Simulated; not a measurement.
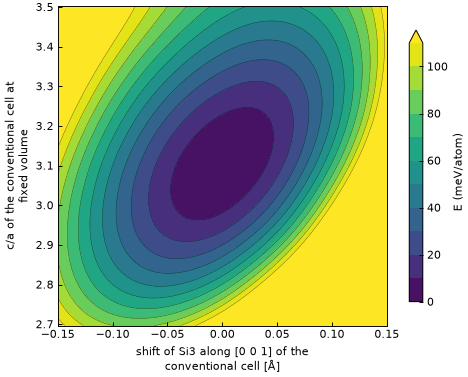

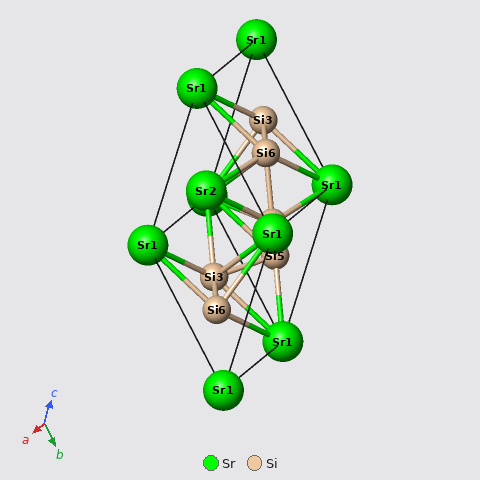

Energy landscape of SrSi2 (I4_1/amd, No. 141; 6 atoms in the cell). The energy is mapped over a free internal coordinate and the cell. The first coordinate is: shift of Si3 along [0 0 1] of the conventional cell, Cartesian (0 0 1), its symmetry partners moved as symmetry demands (measured in the relaxed cell); the second: c/a of the conventional cell at fixed volume. Nothing is relaxed (all other coordinates fixed). The grid has 7 × 7 points. Points are written as (first, second). Energies are in meV/atom, from the lowest grid point. These are results of DFT PBE, scalar-relativistic, plane waves, PAW, not measurements. Settings: cutoff 420 eV, k-mesh 12×12×12, gaussian smearing 0.15 eV, no spin polarisation.

Drawn: filled contours, one colour for all values above the top of the scale. Between grid points the surface is interpolated. The second picture is the structure at the lowest point

### What does the map say about the system?

The lowest grid point is at (0.00 Å, 3.099). It is the only kind of minimum in the scanned range. The highest grid point, (0.15 Å, 2.696), lies 650 meV/atom above the lowest. Round the minimum the valley is somewhat tilted: raising the first coordinate shifts the best value of the second coordinate upwards (coupling k₁₂/√(k₁₁k₂₂) about −0.5).

The input of one point:

```yaml
crystal:
  lattice:
    - [-2.2315083567, 2.2315083567, 6.9160640439]
    - [2.2315083567, -2.2315083567, 6.9160640439]
    - [2.2315083567, 2.2315083567, -6.9160640439]
  atoms:
    - { symbol: Sr, position: [0.0, 0.0, 0.0] }
    - { symbol: Sr, position: [0.75, 0.25, 0.5] }
    - { symbol: Si, position: [0.4154479658, 0.4154479658, 0.0] }
    - { symbol: Si, position: [0.1654479658, 0.6654479658, 0.5] }
    - { symbol: Si, position: [0.3345520342, 0.8345520342, 0.5] }
    - { symbol: Si, position: [0.5845520342, 0.5845520342, 0.0] }
basis:
  ecutwfc: 420
kpoints:
  mp_grid: { grid: [12, 12, 12] }
hamiltonian:
  xc: pbe
scf:
  occupations: { method: gaussian, width: 0.15 }
output:
  forces: true
  stress: true
  eigenvalues: true
```

Each point was launched as `dft run input.yaml --threads 4 --pin off --max-ram 8192MiB --backend cpu --events-out ev --progress --plain --runs-dir out`. The whole map (49 points run) took 14 min on 4 threads of Arm Neoverse N1, on a shared host.
